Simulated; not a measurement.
## Geometry relaxation of Be5Au

System: Be5Au (F-43m, 6 atoms in the cell).
Method: DFT r2SCAN, scalar-relativistic, plane waves, PAW, no spin polarisation.

The structure derives from an entry of the Crystallography Open Database. It belongs to a series of runs on one base structure; here: equal strain along all axes, cell held, atoms relaxed: -3.0 %.

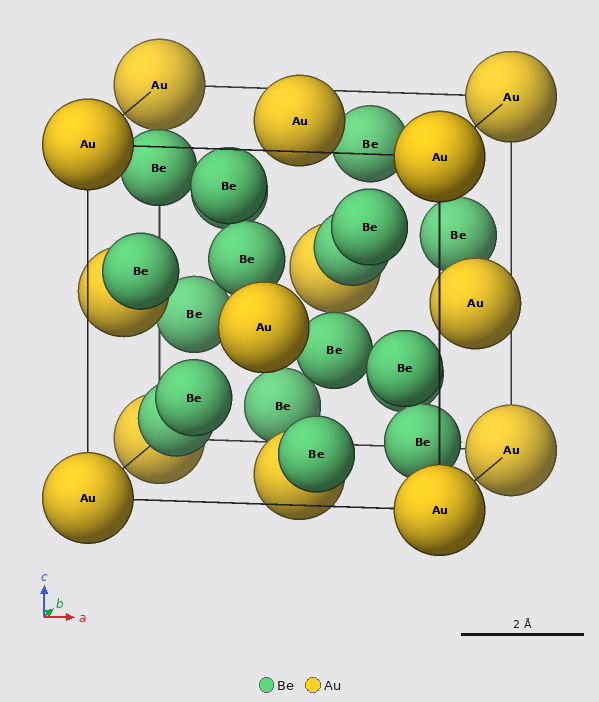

The input geometry (spheres-only view of the cell 4 times as large as that of the calculation, set on its symmetry axes, seen slightly off an axis). An atom can appear more than once, as a periodic image.

### Summary

| quantity | value |
| --- | --- |
| outcome | converged |
| space group (tolerance 0.01 Å) | F-43m (216) |
| electrons treated | 29 |
| free energy | −13630.5052 eV |
| Fermi energy | 14.300 eV |
| gap on the k-point mesh | none (metallic) |
| pressure | 15.78 GPa |
| final volume | 51.73 Å³ |
| largest force (length of the vector) at the end | 0.011 eV/Å |
| final cell | a = 4.182 Å, b = 4.182 Å, c = 4.182 Å, α = 60.00°, β = 60.00°, γ = 60.00° |
| hardware | 1 thread of Intel Xeon (Granite Rapids), 16 GiB of memory available, shared host |
| wall time | 16 s |
| peak memory | 0.6 GiB |

### Remarks

The program warns: the SCF threshold is looser than advised for the printed stress. Spin–orbit coupling is left out, which matters for Au. The cell is under a pressure of 15.8 GPa at this level, so it is not at its volume of zero pressure.

### Input
```yaml
crystal:
  lattice:
    - [0.0, 2.9573101121, 2.9573101121]
    - [2.9573101121, 0.0, 2.9573101121]
    - [2.9573101121, 2.9573101121, 0.0]
  atoms:
    - { symbol: Be, position: [0.3753427184, 0.8739718448, 0.3753427184] }
    - { symbol: Be, position: [0.3753427184, 0.3753427184, 0.8739718448] }
    - { symbol: Be, position: [0.3753427184, 0.3753427184, 0.3753427184] }
    - { symbol: Be, position: [0.8739718448, 0.3753427184, 0.3753427184] }
    - { symbol: Be, position: [0.75, 0.75, 0.75] }
    - { symbol: Au, position: [0.0, 0.0, 0.0] }
basis:
  ecutwfc: 500
kpoints:
  mp_grid: { grid: [10, 10, 10] }
hamiltonian:
  xc: r2scan
scf:
  occupations: { method: gaussian, width: 0.1 }
output:
  forces: true
  stress: true
  eigenvalues: true
  write_density: true
  write_potential: true
  elf: true
  volumetric_format: npy
relax:
  adjacent_minimum: "off"
  f_tol: 0.008
  max_steps: 40
```

Launched with:
```bash
dft run input.yaml --threads 1 --pin off --max-ram 2560MiB --backend cpu --events-out ev --progress --plain --runs-dir out
```

### The program's output
```
Warning: output.stress: scf.convergence.dr2_threshold = 6.4e-8 eV (the default of a walk held to its f_tol) is looser than the 6e-10 eV advised for a printed stress (1e-10 eV for each atom of the cell: 6). What an SCF threshold leaves in a stress goes as its square root, and in the free energy as the threshold itself, and one threshold admits the most on a small cell: of the crystals measured, under no hybrid functional and no lock of the moments, on runs that ended without the residual-converged pass, on stresses that held no estimate of that error, the worst erred by over 100 MPa in a component at 1e-7 eV an atom and by under 5 at 1e-10. Every solve of this run answers to scf.convergence.dr2_threshold, and the tensor of one is reported: a single SCF on the reported geometry and on this run's grids (its basis.xc_grid and basis.ecutrho_ratio typed), with scf.convergence.dr2_threshold at 6e-10 eV or tighter, prints it and tightens no other solve. Else set scf.convergence.dr2_threshold to 6e-10 eV or tighter. The threshold is an SCF's pass mark: one that does not reach it within its budget of iterations ends unconverged, or closes short of it on a stop that the run arms, and scf.convergence.dr2_threshold's page says what that costs each kind of run
Engine: dft, x86_64-unknown-linux-gnu
Pseudopotentials: kind: paw
Pseudopotential: Be, paw, valence charge 2, recommended cutoff 500 eV (meta_gga), Be.paw
Pseudopotential: Au, paw, valence charge 19, recommended cutoff 500 eV (meta_gga), Au.paw
Functional definition: r2SCAN
  parameter k0 = 0.174
  parameter k1 = 0.065
  parameter a1 = 4.9479
  exchange = r2scan_x(k0 = k0, k1 = k1, a1 = a1)
  correlation = r2scan_c
Crystal: 6 atoms, lattice volume = 51.727 Å³
Basis set: ecut = 500 eV, 1363 PW (Γ), exchange–correlation on 128×128×128 points (64 copies of the dense FFT grid, shifted against one another)
Bands: 21, of which v1, the nominal top of the filled ones, is band 15 counted from 1 (14 counted from 0)
Symmetry: 24 space group operations
Space group: F-43m (ITA 216), of the structure as read, at distance tolerance 3.7e-5 Å
k-points: 47 of 1000 (time reversal used)
Non-local potential: Be, projectors of the file, l = 0: 2, l = 1: 2, l = 2: 1
Non-local potential: Au, projectors of the file, l = 0: 3, l = 1: 2, l = 2: 2, l = 3: 1
PAW form: soft (Blöchl's): semilocal exchange-correlation on the pseudo side does not see the compensation charge
PAW frozen core: Be, regenerated for the run's functional (the file was generated under x = pbe(κ = 0.804, μ = 0.2195149727645171), c = pbe(β = 0.06672455060314922))
PAW frozen core: Au, regenerated for the run's functional (the file was generated under x = pbe(κ = 0.804, μ = 0.2195149727645171), c = pbe(β = 0.06672455060314922))
PAW one-centre angular grid: Be, 302 points (default); XC on 255 of its mesh's 2635 points in the sphere
PAW one-centre angular grid: Au, 590 points (default); XC on 160 Gauss nodes
Initial density: superposition of atomic densities (neutral atoms: chi_scale 0, normalization atom), corrected by the library's trained network
Initial wavefunctions: pseudopotential atomic-orbital guess
Functional: x = r2scan, c = r2scan; τ floored in thin density (d = 2e-4 eV/Å³)
SCF iter   1: F=—  HF=-13630.471615 eV  |F-HF|=—  |Δ(HF+E_count)|=         —  Δρ=9.63e-3  dr2=7.25e-2  dr2_τ=1.81e-1  ethr=1.77e-3  ⟨swp⟩=5.4  Hψ=4751  notcnv=0
preconditioner: auto → none  [insulator: Δε(μ)=0.172 eV  Ē_g=11.589 eV  σ=0.100 eV  W_gap=0.52  n_scr=14 (ndim 8)  ℏωp=23.7 eV  f_vac=0.000  D(μ)=1.17/eV (n_scr^D=8)  ε∞_Penn≈5.2]
SCF iter   2: F=—  HF=-13630.514689 eV  |F-HF|=—  |Δ(HF+E_count)|=   4.31e-2  Δρ=8.08e-3  dr2=4.26e-2  dr2_τ=8.86e-3  ethr=2.50e-4  ⟨swp⟩=2.0  Hψ=2083  notcnv=0  defer=79
SCF iter   3: F=—  HF=-13630.504942 eV  |F-HF|=—  |Δ(HF+E_count)|=   9.75e-3  Δρ=2.28e-3  dr2=1.46e-3  dr2_τ=7.12e-5  ethr=1.47e-4  ⟨swp⟩=2.1  Hψ=1391  notcnv=0  defer=79
SCF iter   4: F=—  HF=-13630.505318 eV  |F-HF|=—  |Δ(HF+E_count)|=   3.76e-4  Δρ=7.75e-4  dr2=5.44e-4  dr2_τ=1.36e-5  ethr=5.02e-6  ⟨swp⟩=2.0  Hψ=1400  notcnv=0  defer=79
SCF iter   5: F=—  HF=-13630.505147 eV  |F-HF|=—  |Δ(HF+E_count)|=   1.71e-4  Δρ=2.65e-4  dr2=3.96e-5  dr2_τ=1.20e-6  ethr=1.88e-6  ⟨swp⟩=2.1  Hψ=1197  notcnv=0  defer=79
SCF iter   6: F=-13630.505136 eV  HF=-13630.505136 eV  |F-HF|=1.40e-7  |Δ(HF+E_count)|=   1.10e-5  Δρ=3.54e-5  dr2=2.37e-7  dr2_τ=1.01e-7  ethr=5.52e-9  ⟨swp⟩=11.0  Hψ=7239  notcnv=0
SCF 1 converged in 6 iterations: F = -13630.505136 eV  dr2 = 2.37e-7
  greatest PAW one-centre occupation: 1.003 electrons in one spin orbital (limit 2), on the Au atom at site 5 (counted from 0), in its partial waves of l = 0
relax step   1: F+E_penalty+E_count = -13630.50513610 eV  Δ(F+E_penalty+E_count) = +0.000e0 eV  max|allowed force component| = 1.511e-2 eV/Å  Δτ_max = 0.0000 Å  (6 SCF iters, dr2 threshold 1.60e-6 eV, accepted)
Initial density: handed on by an earlier stage of this run
Initial wavefunctions: those handed on with the density
iter 1 solved again at ethr=5.50e-8 eV; its pass at ethr=3.10e-3 eV (dr2=1.59e-5 eV) is discarded
SCF iter   1: F=—  HF=-13630.505184 eV  |F-HF|=—  |Δ(HF+E_count)|=         —  Δρ=1.26e-4  dr2=1.61e-5  dr2_τ=7.10e-7  ethr=5.50e-8  ⟨swp⟩=2.0  Hψ=3207  notcnv=0
preconditioner: auto → none  [insulator: Δε(μ)=0.203 eV  Ē_g=11.529 eV  σ=0.100 eV  W_gap=0.58  n_scr=14 (ndim 8)  ℏωp=23.7 eV  f_vac=0.000  D(μ)=1.23/eV (n_scr^D=8)  ε∞_Penn≈5.2]
SCF iter   2: F=—  HF=-13630.505178 eV  |F-HF|=—  |Δ(HF+E_count)|=   5.80e-6  Δρ=2.97e-5  dr2=3.35e-7  dr2_τ=4.08e-8  ethr=5.50e-8  ⟨swp⟩=2.2  Hψ=1151  notcnv=0
SCF iter   3: F=—  HF=-13630.505178 eV  |F-HF|=—  |Δ(HF+E_count)|=   9.94e-9  Δρ=1.47e-5  dr2=9.28e-8  dr2_τ=2.21e-8  ethr=2.21e-10  ⟨swp⟩=10.7  Hψ=5908  notcnv=0
SCF iter   4: F=-13630.505178 eV  HF=-13630.505178 eV  |F-HF|=1.98e-9  |Δ(HF+E_count)|=   5.25e-9  Δρ=7.35e-6  dr2=1.16e-8  dr2_τ=2.93e-9  ethr=2.21e-10  ⟨swp⟩=7.1  Hψ=4855  notcnv=0
SCF 2 converged in 4 iterations: F = -13630.505178 eV  dr2 = 1.16e-8
relax step   2: F+E_penalty+E_count = -13630.50517846 eV  Δ(F+E_penalty+E_count) = -4.236e-5 eV  max|allowed force component| = 6.089e-3 eV/Å  Δτ_max = 0.0006 Å  (4 SCF iters, accepted)
iter 1 solved again at ethr=4.01e-11 eV; its pass at ethr=3.10e-3 eV (dr2=1.16e-8 eV) is discarded
SCF iter   1: F=—  HF=-13630.505178 eV  |F-HF|=—  |Δ(HF+E_count)|=         —  Δρ=7.35e-6  dr2=1.16e-8  dr2_τ=2.93e-9  ethr=4.01e-11  ⟨swp⟩=1.0  Hψ=4317  notcnv=0
SCF iter   2: F=-13630.505178 eV  HF=-13630.505178 eV  |F-HF|=1.56e-9  |Δ(HF+E_count)|=   5.83e-9  Δρ=4.30e-6  dr2=6.30e-9  dr2_τ=1.75e-9  ethr=4.00e-11  ⟨swp⟩=7.0  Hψ=4712  notcnv=0
SCF 3 converged in 2 iterations: F = -13630.505178 eV  dr2 = 6.30e-9
```

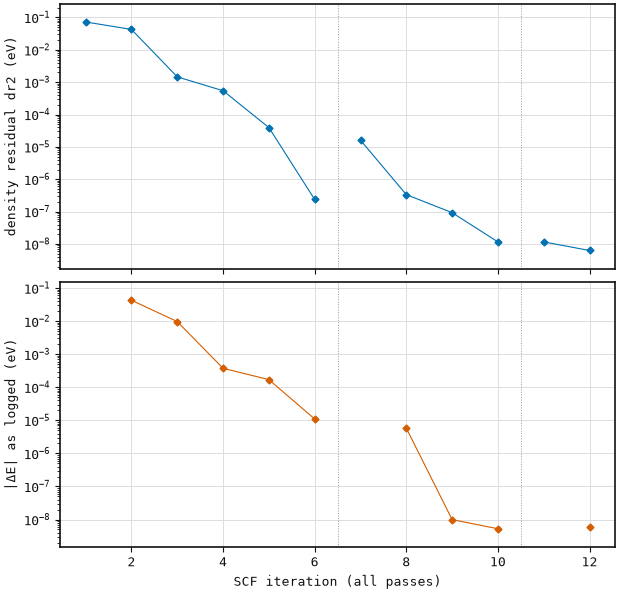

Convergence of the self-consistent field: density residual dr2 and size of the energy change against the SCF iteration. Dotted lines part the SCF passes that the log prints in full.

```
SCF converged after 2 iterations
Free energy (F): -13630.505178 eV
Harris-Foulkes:  -13630.505178 eV  (|F-HF|=1.56e-9)
Internal energy: -13630.499023 eV  (E = F + TS)
E sigma→0 (E₀):  -13630.502101 eV
Entropy (-TS):   -0.006155 eV (-1.026 meV/atom)
Fermi energy:    14.299747 eV
--- Per-component energies (eV) ---
  E_band       = -318.634116
  E_kinetic    = 714.258661
  E_local      = -2672.832048  (includes V_loc(G=0)·N_el)
  E_nonlocal   = 92.193650
  E_hartree    = 1162.333135
  E_xc         = -317.633900
  E_vxc        = -426.578703  (∫ρ·V_xc dr)
  E_paw        = -10032.594126  (= ΣΔE_a)
  E_vpaw       = -376.934577  (= ΣTr[D̂ρ^β])
  E_aug_tail   = 0.000750  (compensation charges beyond the density's cutoff)
  E_vtau       = 26.587149  (kinetic-family band-sum trace: ∫τ·v_τ [+ j·A + Jᵃ·Aᵃ] dr)
  E_ewald      = -2575.988686
  E_core_change = -0.236459  (= ΣΔE_core)
  E_smearing   = -0.006155  (= −TS)
  E_closure    = 0.000000  (closes the sum)
  Σ components = -13630.505178   (vs F -13630.505178, Δ=0.00e0)
--- Forces (eV/Å), atoms counted from 1 ---
  atom   1  Be    -0.00609748     0.00609748    -0.00609748
  atom   2  Be    -0.00609748    -0.00609748     0.00609748
  atom   3  Be     0.00609748     0.00609748     0.00609748
  atom   4  Be     0.00609748    -0.00609748    -0.00609748
  atom   5  Be     0.00000000     0.00000000     0.00000000
  atom   6  Au     0.00000000    -0.00000000     0.00000000
  max |Σ_I F_I| component: 4.28e-17 eV/Å
--- Stress (GPa, compression-positive) ---
       15.782623       0.000000      -0.000000
       -0.000000      15.782623       0.000000
       -0.000000       0.000000      15.782623
  P = ⅓ Tr σ = 15.7826 GPa (157.826 kbar)
--- Band table (eV; the first three rows and the last of 47) ---
  k-point 0: bands = ["-96.3337", "-47.1376", "-47.1376", "-47.1376", "0.8891", "5.7573", "5.7573", "5.7573", "6.3382", "6.3382", "9.2833", "12.6035", "12.6035", "12.6035", "16.1341", "16.2404", "16.2404", "16.2404", "18.4657", "18.4657", "19.6448"]
  k-point 1: bands = ["-96.3337", "-47.1377", "-47.1376", "-47.1376", "1.0098", "5.6910", "5.7899", "5.7899", "6.3479", "6.3479", "9.2464", "11.8296", "12.5263", "12.5263", "15.9836", "15.9836", "16.1648", "16.9403", "18.4149", "18.4149", "19.6854"]
  k-point 2: bands = ["-96.3337", "-47.1381", "-47.1377", "-47.1377", "1.3653", "5.5029", "5.8477", "5.8477", "6.4154", "6.4154", "8.9841", "10.6281", "12.2488", "12.2488", "15.5607", "15.5607", "16.1813", "17.9912", "18.5989", "18.5989", "20.2819"]
  k-point 46: bands = ["-96.3337", "-47.1389", "-47.1386", "-47.1383", "4.3924", "4.8999", "5.2853", "5.3200", "6.8644", "7.0875", "7.6017", "8.0543", "8.7336", "12.3729", "13.0891", "16.9068", "17.2886", "20.1276", "21.8276", "22.0024", "22.7371"]
--- Relaxed structure (2 steps of the walk, 2 accepted, 0 SCFs on fresh bases) ---
  F+E_penalty+E_count = -13630.50517846 eV   max|allowed force component| = 6.089e-3 eV/Å
  atoms:
    - { symbol: Be, position: [0.3753983779250668, 0.8738048662247996, 0.3753983779250668] }
    - { symbol: Be, position: [0.3753983779250668, 0.3753983779250668, 0.8738048662247996] }
    - { symbol: Be, position: [0.3753983779250668, 0.3753983779250668, 0.3753983779250668] }
    - { symbol: Be, position: [0.8738048662247996, 0.3753983779250668, 0.3753983779250668] }
    - { symbol: Be, position: [0.7499999999999999, 0.7499999999999999, 0.7499999999999999] }
    - { symbol: Au, position: [1.5275736668736394e-21, -7.637868334367971e-21, 4.582721000620735e-21] }
```

### Trajectory as extended XYZ (Å, eV, eV/Å), 2 frames, from step=1 to step=2
```
6
Lattice="0.0000 2.9573 2.9573 2.9573 0.0000 2.9573 2.9573 2.9573 0.0000" Properties=species:S:1:pos:R:3:forces:R:3 step=1 energy=-13630.50514
Be    3.6946    2.2200    3.6946   -0.0151   0.0151  -0.0151
Be    3.6946    3.6946    2.2200   -0.0151  -0.0151   0.0151
Be    2.2200    2.2200    2.2200    0.0151   0.0151   0.0151
Be    2.2200    3.6946    3.6946    0.0151  -0.0151  -0.0151
Be    4.4360    4.4360    4.4360    0.0000   0.0000   0.0000
Au    0.0000    0.0000    0.0000    0.0000   0.0000   0.0000
6
Lattice="0.0000 2.9573 2.9573 2.9573 0.0000 2.9573 2.9573 2.9573 0.0000" Properties=species:S:1:pos:R:3:forces:R:3 step=2 energy=-13630.50518
Be    3.6943    2.2203    3.6943   -0.0061   0.0061  -0.0061
Be    3.6943    3.6943    2.2203   -0.0061  -0.0061   0.0061
Be    2.2203    2.2203    2.2203    0.0061   0.0061   0.0061
Be    2.2203    3.6943    3.6943    0.0061  -0.0061  -0.0061
Be    4.4360    4.4360    4.4360    0.0000   0.0000   0.0000
Au    0.0000    0.0000    0.0000    0.0000   0.0000   0.0000
```

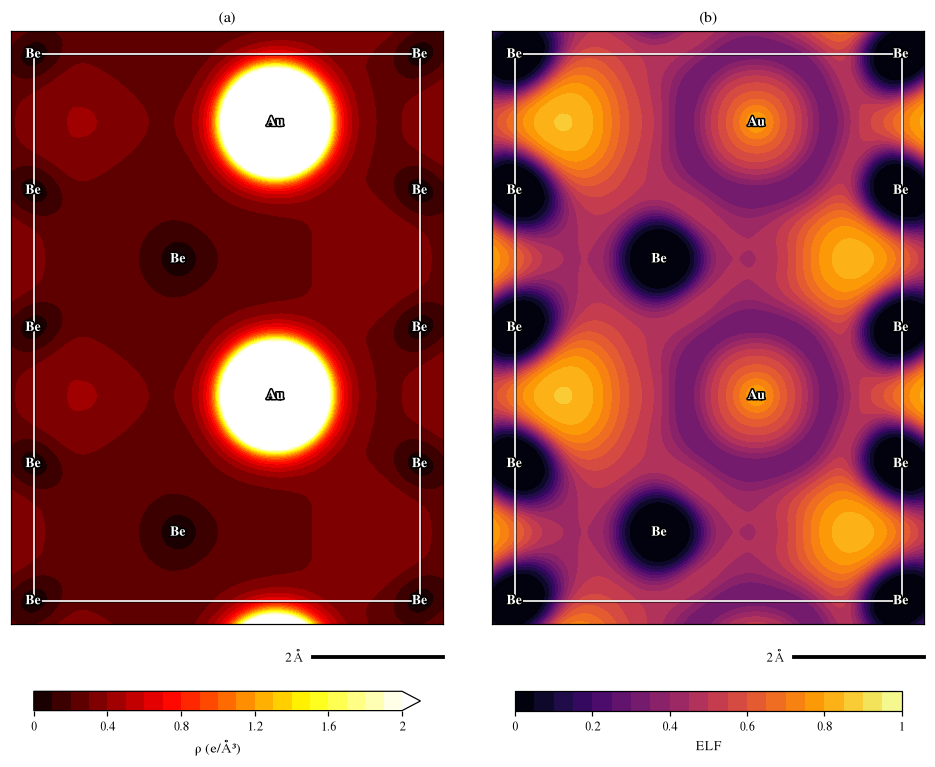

(a) valence electron density; (b) ELF on the (101) plane of the conventional cell. The section cuts through Be and Au sites. Be–Be (2.10 Å): the density is about 0.33 e/Å³ at the midpoint, a local maximum along the line; the ELF peaks at about 0.65 between the atoms. Be–Au (2.45 Å): ρ at the midpoint is about 0.45 e/Å³; the ELF is about 0.35 at the midpoint (no shared electron pair). Be–Au (2.56 Å): ρ is about 0.37 e/Å³ halfway; the ELF is about 0.35 at the midpoint (no shared electron pair). Away from the nuclei the density in this plane falls to 0.21 e/Å³ at its lowest.  The strong features right at Au lie inside the PAW spheres (semicore, d or f shells) and say nothing about bonding. The plotted fields are those of the smooth pseudo-waves, so they aren't physical inside the PAW spheres.

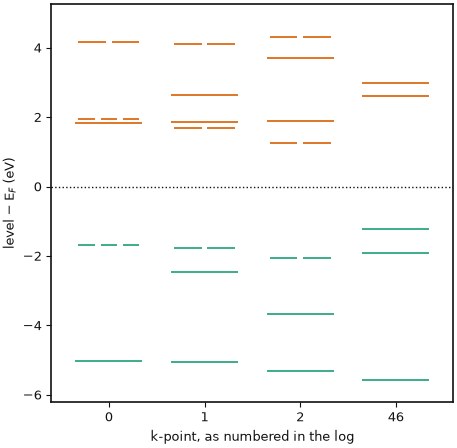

Kohn–Sham levels near the Fermi level (dotted) at the few k-points that the log prints; levels within 0.02 eV of each other stand side by side. The system is metallic on the full mesh.
